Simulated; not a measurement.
## Band-structure calculation, with input and output: CdS (part 2 of 2)

The same run, continued: CdS (P6₃mc, 4 atoms in the cell); DFT, PBE, PAW with the program's default frozen-core files, scalar-relativistic, no spin polarisation; cutoff 420 eV, 7×7×4 k-mesh, Fermi–Dirac smearing of 0.01 eV. The structure derives from an entry of the Crystallography Open Database. It belongs to a series of runs on one base structure; here: PAW files in place of LAPW.

File dos.tsv, continued:
```
-0.200000	0.000000e0	5.200000e1
0.000000	0.000000e0	5.200000e1
0.200000	0.000000e0	5.200000e1
0.400000	0.000000e0	5.200000e1
0.600000	1.197508e-4	5.200000e1
0.800000	3.845924e-3	5.200022e1
1.000000	1.512831e-2	5.200193e1
1.200000	3.417972e-2	5.200666e1
1.400000	6.109534e-2	5.201599e1
1.600000	1.163310e-1	5.203290e1
1.800000	1.800506e-1	5.206250e1
2.000000	2.496810e-1	5.210528e1
2.200000	3.596866e-1	5.216368e1
2.400000	5.706246e-1	5.225537e1
2.600000	8.489648e-1	5.239336e1
2.800000	1.575577e0	5.262032e1
3.000000	2.439283e0	5.303021e1
3.200000	2.841255e0	5.357258e1
3.400000	3.216715e0	5.417338e1
3.600000	2.916452e0	5.480857e1
3.800000	2.263025e0	5.533677e1
4.000000	1.688163e0	5.572232e1
4.200000	6.198232e-1	5.596265e1
4.400000	6.565039e-3	5.600000e1
4.600000	9.402090e-1	5.604642e1
4.800000	5.722771e0	5.655816e1
5.000000	4.844382e0	5.791710e1
5.200000	3.119708e0	5.863809e1
5.400000	2.532100e0	5.918669e1
5.600000	1.689230e0	5.963909e1
5.800000	7.436408e-1	5.985672e1
6.000000	1.601584e0	6.001051e1
6.200000	4.999658e0	6.067926e1
6.400000	4.618382e0	6.173657e1
6.600000	3.624847e0	6.257215e1
6.800000	2.383577e0	6.314589e1
7.000000	1.768489e0	6.355593e1
7.200000	1.385057e0	6.387745e1
7.400000	1.979877e-2	6.400000e1
7.600000	0.000000e0	6.400000e1
7.800000	0.000000e0	6.400000e1
8.000000	0.000000e0	6.400000e1
```

File rho_z.tsv:
```
# z_ang	rho[e/angstrom^3]
# format = dft-planar-average/11
# lattice	4.134799203	0.000000000	0.000000000
# lattice	-2.067399602	3.580841150	0.000000000
# lattice	0.000000000	0.000000000	6.749000000
# sites	4
# site	48	0.000000000	2.387227433	0.000000000
# site	48	2.067399602	1.193613717	3.374500000
# site	16	0.000000000	2.387227433	2.598365000
# site	16	2.067399602	1.193613717	5.972865000
0.000000	1.535852e0
0.140604	1.388578e0
0.281208	1.085023e0
0.421812	7.355367e-1
0.562417	4.400493e-1
0.703021	2.443970e-1
0.843625	1.395822e-1
0.984229	9.168316e-2
1.124833	7.266121e-2
1.265437	6.926093e-2
1.406042	7.674949e-2
1.546646	9.402688e-2
1.687250	1.216088e-1
1.827854	1.591357e-1
1.968458	2.029115e-1
2.109062	2.461441e-1
2.249667	2.841787e-1
2.390271	3.216494e-1
2.530875	3.771475e-1
2.671479	4.825789e-1
2.812083	6.690546e-1
2.952687	9.385360e-1
3.093292	1.239797e0
3.233896	1.473088e0
3.374500	1.535852e0
3.515104	1.388578e0
3.655708	1.085023e0
3.796312	7.355367e-1
3.936917	4.400493e-1
4.077521	2.443970e-1
4.218125	1.395822e-1
4.358729	9.168316e-2
4.499333	7.266121e-2
4.639937	6.926093e-2
4.780542	7.674949e-2
4.921146	9.402688e-2
5.061750	1.216088e-1
5.202354	1.591357e-1
5.342958	2.029115e-1
5.483562	2.461441e-1
5.624167	2.841787e-1
5.764771	3.216494e-1
5.905375	3.771475e-1
6.045979	4.825789e-1
6.186583	6.690546e-1
6.327187	9.385360e-1
6.467792	1.239797e0
6.608396	1.473088e0
```

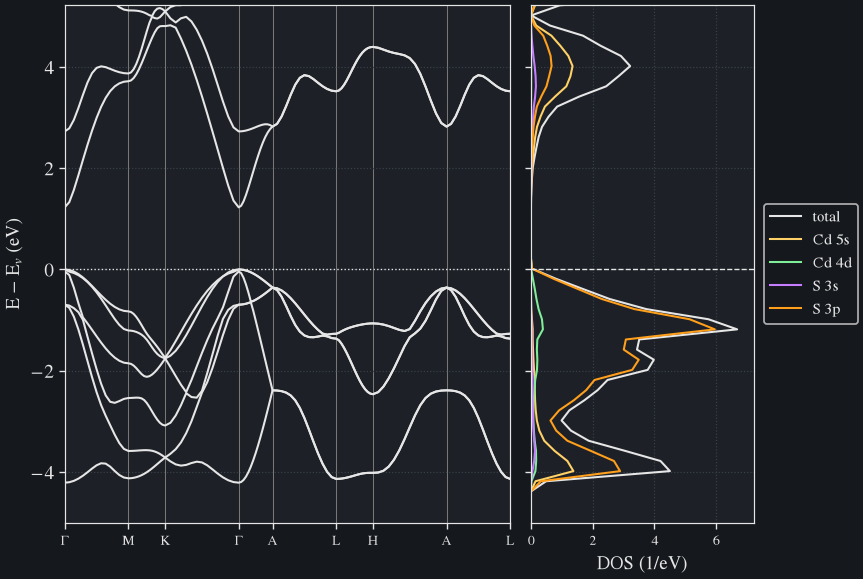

Band structure along Γ–M–K–Γ–A–L–H–A–L and density of states (projected on Löwdin-orthogonalised atomic shells), with energies from the valence-band top. There is a gap of 1.23 eV on this path, direct, at Γ.

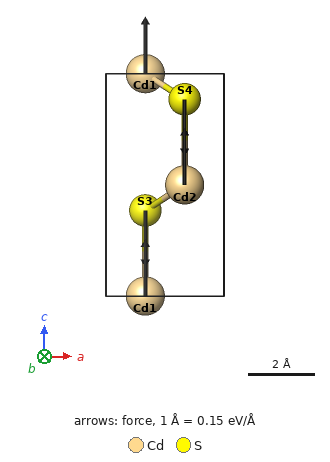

Forces on the atoms as black arrows (ball-and-stick view of the cell of the calculation, along the b axis; atoms are numbered from 1 in the order of the input). The largest act on S3, S4 (0.26 eV/Å); Cd1, Cd2 (0.26 eV/Å). The geometry is not a stationary point of this energy.

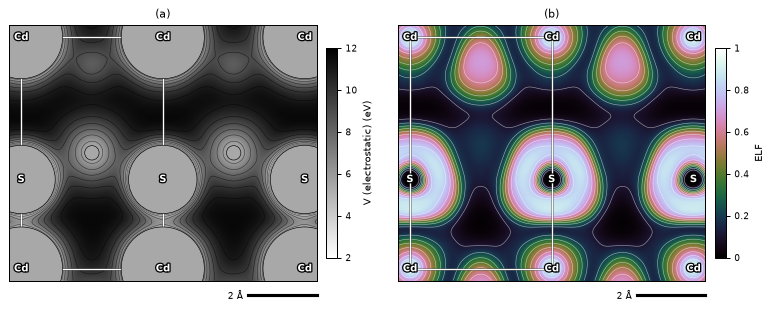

(a) electrostatic potential (local pseudopotential plus Hartree) felt by an electron; (b) electron localisation function on the (010) plane of the conventional cell. Grey discs, where drawn, cover atomic cores. Cd–S (2.60 Å): the ELF peaks at about 0.90 in the valence shell of S, 0.9 Å from its nucleus, and drops to about 0.15 between the two atoms. The strong features right at Cd lie inside the PAW spheres (semicore, d or f shells) and say nothing about bonding. Outside the cores the potential energy rises away from the atoms and is highest about 1.8 Å from the nearest atoms; outside the discs it spans about 9 eV, and its zero is arbitrary. The fields are those of the smooth PAW valence density.

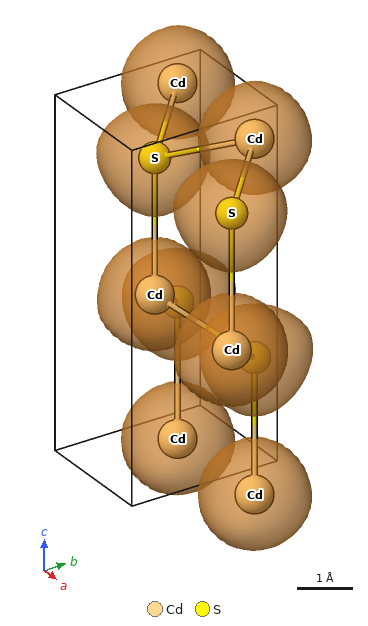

Isosurface of the valence electron density at 0.5 e/Å³ (orange), seen slightly off an axis. Sticks mark near contacts. The outline is the cell set on symmetry axes. At this value the density breaks into separate islands; it holds about 80 % of the electrons treated as valence (semicore included). It is pinched off along the Cd–S (2.51 Å) and Cd–S (2.60 Å) contacts. On the grid the lowest density along these lines, outside the cores, is 0.43 e/Å³ (Cd–S, 2.51 Å) and 0.37 e/Å³ (Cd–S, 2.60 Å).

This output came from the following input.

Input file:
```yaml
crystal:
  lattice:
    - [4.1347992034, 0.0, 0.0]
    - [-2.0673996017, 3.5808411497, 0.0]
    - [0.0, 0.0, 6.749]
  atoms:
    - { symbol: Cd, position: [0.3333333333, 0.6666666667, 0.0] }
    - { symbol: Cd, position: [0.6666666667, 0.3333333333, 0.5] }
    - { symbol: S, position: [0.3333333333, 0.6666666667, 0.385] }
    - { symbol: S, position: [0.6666666667, 0.3333333333, 0.885] }
kpoints:
  mp_grid: { grid: [7, 7, 4] }
  band_path:
    path:
      - [0.0, 0.0, 0.0]
      - [0.5, 0.0, 0.0]
      - [0.3333333333, 0.3333333333, 0.0]
      - [0.0, 0.0, 0.0]
      - [0.0, 0.0, 0.5]
      - [0.5, 0.0, 0.5]
      - [0.3333333333, 0.3333333333, 0.5]
      - [0.0, 0.0, 0.5]
      - [0.5, 0.0, 0.5]
    npoints: 14
scf:
  occupations: { method: fermi_dirac, width: 0.01 }
hamiltonian:
  xc: pbe
  pseudopotentials: { kind: paw }
output:
  forces: true
  stress: true
  eigenvalues: true
  efg: { contact_densities: true }
  populations: true
  bader: true
  dos: { projected: true, de: 0.2, e_range: [-14, 8] }
  write_density: true
  write_potential: true
  elf: true
  volumetric_format: npy
```

Run as:
```bash
dft run input.yaml --threads 1 --pin off --max-ram 4096MiB --backend cpu --events-out ev --progress --plain --runs-dir out
```

Key numbers:

```json
{"quantity": "outcome", "value": "converged"}
{"quantity": "space group (tolerance 0.01 Å)", "value": "P6₃mc (186)"}
{"quantity": "electrons treated", "value": "52"}
{"quantity": "free energy", "value": "−18315.6139 eV"}
{"quantity": "Fermi energy", "value": "7.421 eV"}
{"quantity": "gap on the k-point mesh", "value": "1.23 eV"}
{"quantity": "pressure", "value": "2.53 GPa"}
{"quantity": "field gradient V_zz (10²¹ V/m²)", "value": "Cd 3.23, Cd 3.23, S −0.70, S −0.70"}
{"quantity": "largest force (length of the vector)", "value": "0.260 eV/Å"}
{"quantity": "hardware", "value": "1 thread of Intel Xeon (Sapphire Rapids), 64 GiB of memory available, shared host"}
{"quantity": "wall time", "value": "42 s"}
{"quantity": "peak memory", "value": "0.52 GiB"}
```

Warnings of the run: the field gradients leave out spin–orbit coupling.
